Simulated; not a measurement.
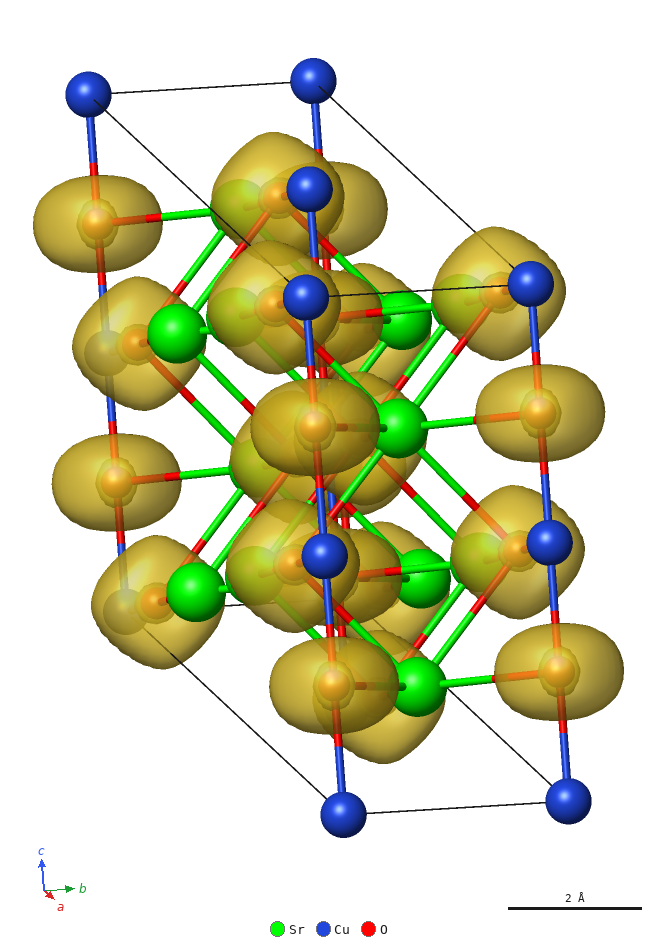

Figure 1: Sr2CuO3. Isosurface of the ELF at 0.65 (yellow), seen slightly off an axis. Core shells and regions of very low density are left out. Sticks mark near contacts.

Space group Immm; computed pressure about −3 GPa in this cell; spin-polarised.

Method: DFT PBEsol, scalar-relativistic, plane waves, PAW.

Core electrons are frozen (PAW), and the valence fields are smoothed inside the atomic spheres.

Where are the electrons localised?

At this value the surface marks out twelve regions wrapped around O (the valence shell of each), counted in one cell of 24 atoms. Any copies at cell faces, edges or corners count once. Along the contacts the grid gives the following. Cu–O (1.96 Å): the ELF peaks at about 0.75 in the valence shell of O, 0.6 Å from its nucleus, and is about 0.20 at the midpoint; no shared electron pair shows on this line. Sr–O (2.52 Å): the ELF is about 0.10 at the midpoint; a closed-shell, largely ionic contact.

Does the calculation make it a metal, or give it a gap?

It is gapped, with a Kohn–Sham gap of 0.28 eV at the computed k-points, an upper bound to the gap of this method.

Time and hardware: the PBEsol single point behind this (12 atoms in its input) took 62 s of wall time on 2 threads of Arm Neoverse V2, with a peak memory of 1.1 GiB. Launch command: `dft run input.yaml --threads 2 --pin off --max-ram 6144MiB --backend cpu --events-out ev --progress --plain --runs-dir out`. The host was shared with other jobs. The program was a development build.
